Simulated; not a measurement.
# MgO: a failed or faulty run and its cure

System: MgO (Cc, 8 atoms in the cell).
Method of run A: DFT, PBE, plane waves, PAW, PAW set soft_1, Ueff = 20 eV on O p, no spin polarisation.

The structure derives from a Materials Project entry. Some settings of this run were made unusual or wrong on purpose. Text and figures count atoms from 1; the logs count them from 0 in places.

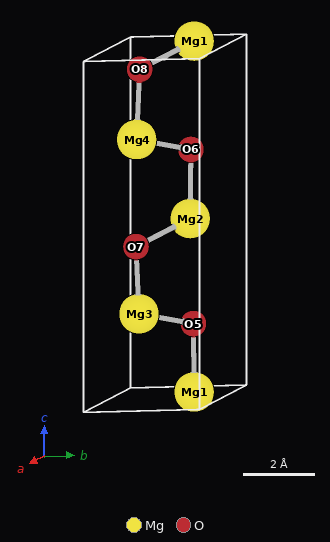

**Figure 1.** The input geometry (ball-and-stick view of the cell of the calculation, seen slightly off an axis; atoms are numbered from 1 in the order of the input). An atom can appear more than once, as a periodic image.

### Input, run A
```yaml
crystal:
  lattice:
    - [3.3152851939, 0.0, 0.0]
    - [-1.657642597, 2.8711211987, 0.0]
    - [0.0, 0.0, 10.2430960635]
  atoms:
    - { symbol: Mg, position: [0.291315832, 0.6666666667, 0.0031594155] }
    - { symbol: Mg, position: [0.3753508347, 0.6666666667, 0.5031594155] }
    - { symbol: Mg, position: [0.6418875759, 0.3333333333, 0.2531594155] }
    - { symbol: Mg, position: [0.6914457574, 0.3333333333, 0.7531594155] }
    - { symbol: O, position: [0.3069479322, 0.6666666667, 0.1991405845] }
    - { symbol: O, position: [0.3597187345, 0.6666666667, 0.6991405845] }
    - { symbol: O, position: [0.705688955, 0.3333333333, 0.4491405845] }
    - { symbol: O, position: [0.6276443784, 0.3333333333, 0.9491405845] }
basis:
  ecutwfc: 520.0
kpoints:
  mp_grid: { grid: [9, 9, 4] }
hamiltonian:
  xc: pbe
  pseudopotentials: { kind: paw, paw: { folder: soft_1 } }
  hubbard: { sites: [{ species: O, l: p, u_eff: 20.0 }] }
scf:
  occupations: { method: gaussian, width: 0.05 }
  max_iter: 50
output:
  forces: true
  eigenvalues: true
  stress: true
```

Command:
```bash
dft run input.yaml --threads 2 --pin off --max-ram 4096MiB --backend cpu --events-out ev --progress --plain --runs-dir out
```

Hardware: 2 threads of Arm Neoverse N1, 98 GiB of memory available, shared host.

### Output, shortened to warnings, some set-up lines, iterations and results (run A)
```
Basis set: ecut = 520 eV, 2619 PW (Γ), exchange–correlation on 50×50×160 points (8 copies of the dense FFT grid, shifted against one another)
Symmetry: 2 space group operations
k-points: 95 of 324 (time reversal used)
Initial density: superposition of atomic densities (chi_scale 0.1, normalization cell, long waves of neutral atoms under a Hubbard term (reshape's long-wave potential 0.00 eV rms, cloud 2.07 Å wide))
[...]
SCF iter   1: F=—  HF=-9945.000616 eV  |F-HF|=—  |Δ(HF+E_count)|=         —  Δρ=8.58e-2  dr2=7.20e0  ethr=3.10e-3  ⟨swp⟩=6.7  Hψ=17327  notcnv=0  defer=6
SCF iter   2: F=—  HF=-9957.893835 eV  |F-HF|=—  |Δ(HF+E_count)|=    1.29e1  Δρ=4.47e-2  dr2=2.28e0  ethr=3.10e-3  ⟨swp⟩=2.8  Hψ=7504  notcnv=0  defer=363
SCF iter   3: F=—  HF=-9962.782935 eV  |F-HF|=—  |Δ(HF+E_count)|=    4.89e0  Δρ=8.99e-3  dr2=1.06e-1  ethr=3.10e-3  ⟨swp⟩=3.1  Hψ=5643  notcnv=0  defer=363
SCF iter   4: F=—  HF=-9962.833248 eV  |F-HF|=—  |Δ(HF+E_count)|=   5.03e-2  Δρ=4.91e-3  dr2=1.32e-2  ethr=1.65e-4  ⟨swp⟩=3.5  Hψ=5859  notcnv=0  defer=363
SCF iter   5: F=—  HF=-9962.845063 eV  |F-HF|=—  |Δ(HF+E_count)|=   1.18e-2  Δρ=1.57e-3  dr2=1.69e-3  ethr=2.06e-5  ⟨swp⟩=2.4  Hψ=6134  notcnv=0  defer=364
SCF iter   6: F=—  HF=-9962.845478 eV  |F-HF|=—  |Δ(HF+E_count)|=   4.14e-4  Δρ=2.75e-4  dr2=6.56e-5  ethr=2.64e-6  ⟨swp⟩=2.0  Hψ=5565  notcnv=0  defer=364
SCF iter   7: F=—  HF=-9962.845779 eV  |F-HF|=—  |Δ(HF+E_count)|=   3.01e-4  Δρ=4.20e-5  dr2=1.71e-6  ethr=1.02e-7  ⟨swp⟩=2.0  Hψ=5327  notcnv=0  defer=364
SCF iter   8: F=-9962.845786 eV  HF=-9962.845786 eV  |F-HF|=1.30e-7  |Δ(HF+E_count)|=   7.08e-6  Δρ=9.21e-6  dr2=6.31e-8  ethr=1.56e-10  ⟨swp⟩=9.0  Hψ=22056  notcnv=0
SCF 1 converged in 8 iterations: F = -9962.845786 eV  dr2 = 6.31e-8
SCF converged after 8 iterations
Free energy (F): -9962.845786 eV
Harris-Foulkes:  -9962.845786 eV  (|F-HF|=1.30e-7)
Internal energy: -9962.845786 eV  (E = F + TS)
E sigma→0 (E₀):  -9962.845786 eV
Fermi energy:    3.113567 eV
--- Per-component energies (eV) ---
  E_band       = -1529.040313
  E_kinetic    = 989.052400
  E_local      = -7955.081531  (includes V_loc(G=0)·N_el)
  E_nonlocal   = 996.149676
  E_hartree    = 2760.250746
  E_xc         = -401.031437
  E_vxc        = -513.080662  (∫ρ·V_xc dr)
  E_hubbard    = 9.724052  (on-site DFT+U / exact-exchange correction)
  E_vhub       = -210.398638  (the Hubbard potential's part of the band-sum identity)
  E_paw        = -1863.313242  (= ΣΔE_a)
  E_vpaw       = -356.188642  (= ΣTr[D̂ρ^β])
  E_aug_tail   = 0.000962  (compensation charges beyond the density's cutoff)
  E_ewald      = -4498.597412
  E_smearing   = -0.000000  (= −TS)
  E_closure    = 0.000000  (closes the sum)
  Σ components = -9962.845786   (vs F -9962.845786, Δ=0.00e0)
--- Forces (eV/Å), atoms counted from 1 ---
  atom   1  Mg     0.22853939     0.02018489     0.13824989
  atom   2  Mg    -0.22853939     0.02018489     0.13824989
  atom   3  Mg     0.23326259    -0.02045343     0.09720471
  atom   4  Mg    -0.23326259    -0.02045343     0.09720471
  atom   5  O      0.08971468     0.02214368    -0.12545185
  atom   6  O     -0.08971468     0.02214368    -0.12545185
  atom   7  O     -0.29272881    -0.02187457    -0.11024362
  atom   8  O      0.29272881    -0.02187457    -0.11024362
  max |Σ_I F_I| component: 4.82e-4 eV/Å
--- Stress (GPa, compression-positive) ---
      -11.682733      -0.000000       0.000000
       -0.000000     -11.157470      -0.028772
        0.000000      -0.028775      -9.039111
  P = ⅓ Tr σ = -10.6264 GPa (-106.264 kbar)
Occupation matrices written to [file]
```

What went wrong, and how is the input to be mended?

Answer. A setting was made wrong on purpose: an enormous or negative U (`hamiltonian.hubbard`). Such a U lies far outside the physical range. The program still converged; that alone doesn't make its numbers results for the intended system.

A run of the same system that converges differs from this input as follows (lines with − go, lines with + come):
```diff
-  hubbard: { sites: [{ species: O, l: p, u_eff: 20.0 }] }
-  max_iter: 50
```

### Output, shortened to warnings, some set-up lines, iterations and results (run B)
```
Basis set: ecut = 520 eV, 2619 PW (Γ), exchange–correlation on 50×50×160 points (8 copies of the dense FFT grid, shifted against one another)
Symmetry: 2 space group operations
k-points: 95 of 324 (time reversal used)
Initial density: superposition of atomic densities (chi_scale 0.1, normalization cell, long waves kept (reshape's long-wave potential 0.00 eV rms))
[...]
SCF iter   1: F=—  HF=-9976.508006 eV  |F-HF|=—  |Δ(HF+E_count)|=         —  Δρ=6.85e-2  dr2=3.74e0  ethr=3.10e-3  ⟨swp⟩=6.7  Hψ=17384  notcnv=0  defer=6
SCF iter   2: F=—  HF=-9975.972368 eV  |F-HF|=—  |Δ(HF+E_count)|=   5.36e-1  Δρ=3.60e-2  dr2=1.25e0  ethr=3.10e-3  ⟨swp⟩=2.2  Hψ=7029  notcnv=0  defer=364
SCF iter   3: F=—  HF=-9975.943370 eV  |F-HF|=—  |Δ(HF+E_count)|=   2.90e-2  Δρ=6.16e-3  dr2=5.15e-2  ethr=1.96e-3  ⟨swp⟩=3.0  Hψ=6492  notcnv=0  defer=364
SCF iter   4: F=—  HF=-9975.957966 eV  |F-HF|=—  |Δ(HF+E_count)|=   1.46e-2  Δρ=1.52e-3  dr2=1.71e-3  ethr=8.05e-5  ⟨swp⟩=2.0  Hψ=4972  notcnv=0  defer=364
SCF iter   5: F=—  HF=-9975.960770 eV  |F-HF|=—  |Δ(HF+E_count)|=   2.80e-3  Δρ=3.89e-4  dr2=6.44e-5  ethr=2.67e-6  ⟨swp⟩=2.0  Hψ=6492  notcnv=0  defer=79
SCF iter   6: F=—  HF=-9975.960854 eV  |F-HF|=—  |Δ(HF+E_count)|=   8.41e-5  Δρ=8.73e-5  dr2=5.34e-6  ethr=1.01e-7  ⟨swp⟩=2.0  Hψ=6365  notcnv=0  defer=79
SCF iter   7: F=—  HF=-9975.960866 eV  |F-HF|=—  |Δ(HF+E_count)|=   1.20e-5  Δρ=3.39e-5  dr2=4.35e-7  ethr=8.35e-9  ⟨swp⟩=2.0  Hψ=6476  notcnv=0  defer=79
SCF iter   8: F=-9975.960866 eV  HF=-9975.960866 eV  |F-HF|=4.67e-9  |Δ(HF+E_count)|=   1.78e-7  Δρ=4.18e-6  dr2=1.21e-8  ethr=1.56e-10  ⟨swp⟩=9.4  Hψ=16131  notcnv=0
SCF 1 converged in 8 iterations: F = -9975.960866 eV  dr2 = 1.21e-8
SCF converged after 8 iterations
Free energy (F): -9975.960866 eV
Harris-Foulkes:  -9975.960866 eV  (|F-HF|=4.67e-9)
Internal energy: -9975.960866 eV  (E = F + TS)
E sigma→0 (E₀):  -9975.960866 eV
Fermi energy:    6.339213 eV
--- Per-component energies (eV) ---
  E_band       = -1362.369755
  E_kinetic    = 964.875633
  E_local      = -7895.280838  (includes V_loc(G=0)·N_el)
  E_nonlocal   = 988.555504
  E_hartree    = 2716.201945
  E_xc         = -398.822384
  E_vxc        = -510.485186  (∫ρ·V_xc dr)
  E_paw        = -1852.894201  (= ΣΔE_a)
  E_vpaw       = -342.434496  (= ΣTr[D̂ρ^β])
  E_aug_tail   = 0.000887  (compensation charges beyond the density's cutoff)
  E_ewald      = -4498.597412
  E_smearing   = -0.000000  (= −TS)
  E_closure    = -0.000000  (closes the sum)
  Σ components = -9975.960866   (vs F -9975.960866, Δ=0.00e0)
--- Forces (eV/Å), atoms counted from 1 ---
  atom   1  Mg     0.21788198     0.01932496     0.04440631
  atom   2  Mg    -0.21788198     0.01932496     0.04440631
  atom   3  Mg     0.13042993    -0.02020776     0.02388833
  atom   4  Mg    -0.13042993    -0.02020776     0.02388833
  atom   5  O      0.08873749     0.01576284    -0.02116309
  atom   6  O     -0.08873749     0.01576284    -0.02116309
  atom   7  O     -0.13532867    -0.01487961    -0.04720139
  atom   8  O      0.13532867    -0.01487961    -0.04720139
  max |Σ_I F_I| component: 1.40e-4 eV/Å
--- Stress (GPa, compression-positive) ---
       -0.400231      -0.000000       0.000000
       -0.000000      -0.032467      -0.001065
        0.000000      -0.001066       0.071157
  P = ⅓ Tr σ = -0.1205 GPa (-1.205 kbar)
```

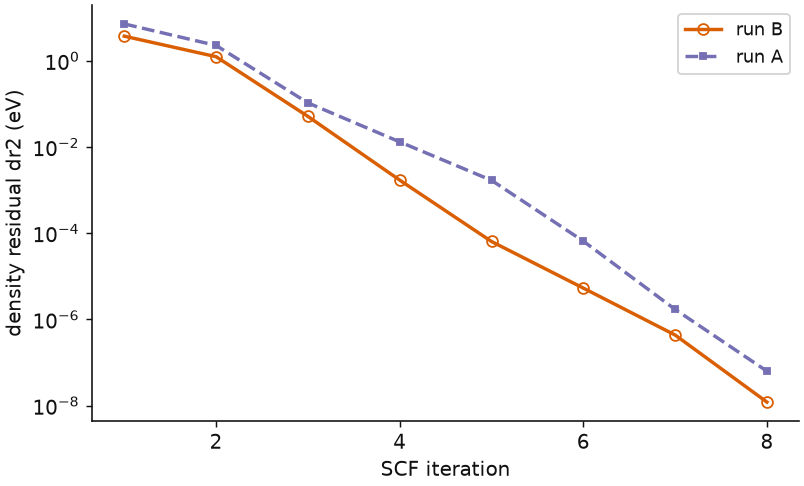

**Figure 2.** Convergence of the two runs: density residual dr2 against the SCF iteration. Run B takes 8 iterations in all, and run A takes 8.

### The two runs side by side

| quantity | run A | run B |
| --- | --- | --- |
| outcome | converged | converged |
| free energy per atom (eV) | −1245.3557 | −1246.9951 |
| gap on the mesh (eV) | 11.24 | 3.36 |
| pressure (GPa) | −10.63 | −0.12 |
| largest force (eV/Å) | 0.314 | 0.223 |
| SCF iterations | 8 | 8 |
| irreducible k-points | 95 | 95 |
| plane waves at Γ | 2619 | 2619 |
| wall time (shared host) | 47 s | 38 s |

The total energies belong to different models, so their difference says nothing on which is more stable or more accurate. The gap on the mesh goes from 11.24 to 3.36 eV. The pressure goes from −10.63 to −0.12 GPa. The largest force goes from 0.314 to 0.223 eV/Å. U penalises partly filled orbitals: filled states of the shell move down and empty ones up, so the larger U gives the wider gap. The number of SCF iterations is the same.
